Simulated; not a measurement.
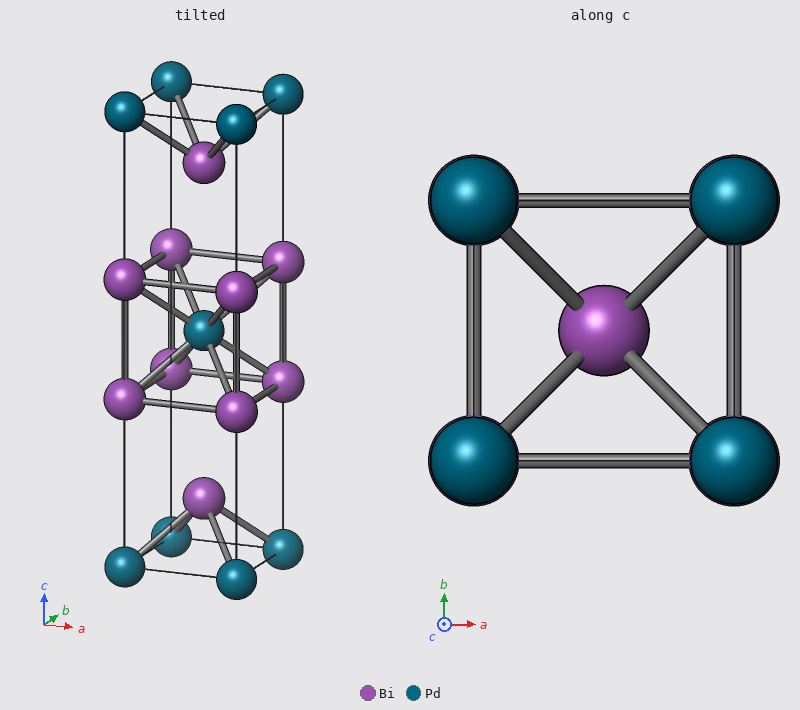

The image is a ball-and-stick drawing of a crystal, viewed slightly off an axis and along the c axis. The conventional unit cell is drawn as a box.

Cell parameters: a = 3.433 Å, b = 3.433 Å, c = 13.400 Å, α = 90.00°, β = 90.00°, γ = 90.00°.

Pairs joined by sticks: Bi–Bi up to 3.52 Å, Bi–Pd up to 3.73 Å (cut-off distances).

> What ratio of elements does the structure have?

Bi₂Pd. The cell holds 4 Bi, 2 Pd, counting shared atoms by their share.

> To which lattice type does it belong?

Body-centred tetragonal.

> State the space group and its number.

I4/mmm (No. 139), with Bi on 4e and Pd on 2a.

It goes back to a structure as deposited in the Crystallography Open Database. It was relaxed at fixed volume with DFT PBE, spin-orbit coupling, plane waves, PAW.

Run time: the PBE fixed-volume relaxation with spin-orbit coupling behind this (3 atoms in its input) took 3.7 min of wall time on 4 threads of Arm Neoverse V2, with a peak memory of 1.7 GiB. The host was shared with other jobs. The program was a development build.
